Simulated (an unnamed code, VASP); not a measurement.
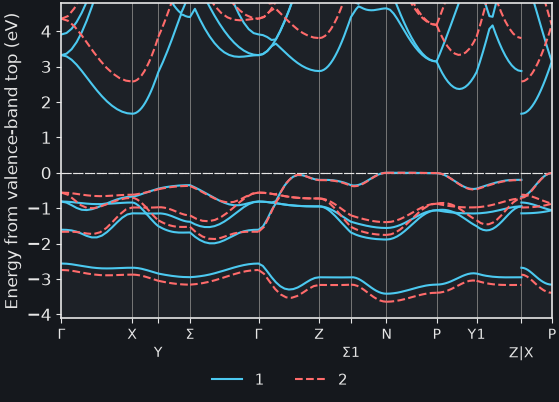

Band structures of BaC2, space group I4/mmm, 3 atoms in the primitive cell (a = 4.407 Å, c = 7.269 Å (tetragonal axes)), by two methods on the same cell. Each is counted from its own valence-band top.

**Which curve is which? The methods: PBE (unnamed code), TPSSh (VASP).**

1 is PBE (unnamed code); 2 is TPSSh (VASP). PBE (unnamed code) gives a gap of 1.67 eV along the path and TPSSh (VASP) gives a gap of 2.58 eV along the path.

Settings. PBE (unnamed code): unnamed-code PAW, no spin polarisation, no spin-orbit coupling, 9×9×9 k mesh, 420 eV cutoff, Fermi-Dirac smearing of 0.05 eV (unnamed code). TPSSh (VASP): VASP PAW PBE potentials, release 64 (Ba_sv, C), no spin polarisation, no spin-orbit coupling, 5×5×5 k mesh, 520 eV cutoff, Fermi-Dirac smearing of 0.05 eV (VASP).

In reduced coordinates of the cell that was run, X is (0, 0, 0.5), Y is (−0.184, 0.184, 0.5), Σ is (−0.342, 0.342, 0.342), Z is (0.5, 0.5, −0.5), Σ1 is (0.342, 0.658, −0.342), N is (0, 0.5, 0), P is (0.25, 0.25, 0.25) and Y1 is (0.5, 0.5, −0.184). The two runs differ in program as well. Spin-orbit coupling is left out, which matters for Ba. The cell comes from a database of computed structures, and whether it is the stable form of this composition wasn't checked. LDA, GGA and most meta-GGA functionals understate gaps. TPSSh (VASP): the PAW data sets were made with another functional. TPSSh (VASP): the k mesh is thin for exact exchange.

Time and hardware:

|  | unnamed code | VASP |
| --- | --- | --- |
| wall time | 5.6 s | not given |
| run on | 2 threads | 1 core |
| processor | Intel Xeon at 2.7 GHz | Intel Xeon 6975P-C (Granite Rapids) |
| launch command | `dft run input.yaml --threads 2 --pin off --max-ram 5632MiB --backend cpu --events-out ev --progress --plain --runs-dir out` | `mpirun -np 1 vasp_std > vasp.out` |

Each run was timed once on a host shared with other jobs, which can slow it. A time includes anything else that the run computed. The unnamed code was a development build.
